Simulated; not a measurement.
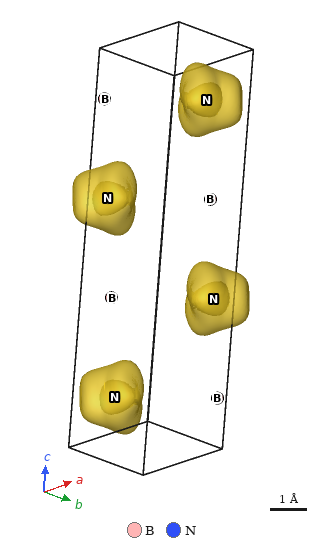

The picture shows: BN. Isosurface of the ELF at 0.7 (yellow), seen at an oblique angle. Only the valence region is drawn (cores and ρ < 0.01 e/Å³ removed).

Space group P-1; PAW files of the earlier set (soft_1).

Computed with DFT PBEsol, scalar-relativistic, plane waves, PAW.

Input file:

```
crystal:
  lattice:
    - [-2.5037762076, 0.0, 0.0]
    - [-1.2518881038, -2.1683338012, 0.0]
    - [-2.2951281903, -1.4455558675, 14.0681940116]
  atoms:
    - { symbol: B, position: [-0.1770833333, -0.25, 0.875] }
    - { symbol: B, position: [0.1145833333, 0.0833333333, 0.375] }
    - { symbol: B, position: [0.59375, 0.5833333333, 0.125] }
    - { symbol: B, position: [0.3020833333, 0.25, 0.625] }
    - { symbol: "N", position: [0.2604166667, 0.25, 0.125] }
    - { symbol: "N", position: [-0.03125, -0.0833333333, 0.625] }
    - { symbol: "N", position: [0.15625, 0.0833333333, 0.875] }
    - { symbol: "N", position: [0.4479166667, 0.4166666667, 0.375] }
basis:
  ecutwfc: 520.0
kpoints:
  mp_grid: { grid: [10, 10, 2] }
hamiltonian:
  xc: pbesol
  pseudopotentials: { kind: paw, paw: { folder: soft_1 } }
scf:
  occupations: { method: gaussian, width: 0.05 }
output:
  forces: true
  stress: true
  eigenvalues: true
  write_density: true
  write_potential: true
  elf: true
  volumetric_format: npy
```

Launched as:

```sh
dft run input.yaml --threads 2 --pin off --max-ram 4096MiB --backend cpu --events-out ev --progress --plain --runs-dir out
```

Below, planes, directions and counts refer to the conventional cell (a = 2.50 Å, b = 2.50 Å, c = 14.13 Å, α = 85.76°, β = 85.34°, γ = 60.00°).

> Where are the electrons localised?

The ELF exceeds this value in four regions on N in which the atom's valence shell and bonds are merged, counted in one cell of 8 atoms. Any copies at cell faces, edges or corners count once. Along the contacts the grid gives the following. B–N (1.45 Å): the ELF peaks at about 0.95 between the atoms, as expected for a polar covalent bond.

> Does the calculation give a band gap?

It is gapped, with a Kohn–Sham gap of 4.2 eV on the k-point mesh (the band edges may lie off the mesh, which would make the gap smaller).

The PBEsol single point behind this (8 atoms in its input) needed 21 s on 2 threads of Arm Neoverse N1, with a peak memory of 0.48 GiB. The host was shared, so the time is rough. The program was a development build.
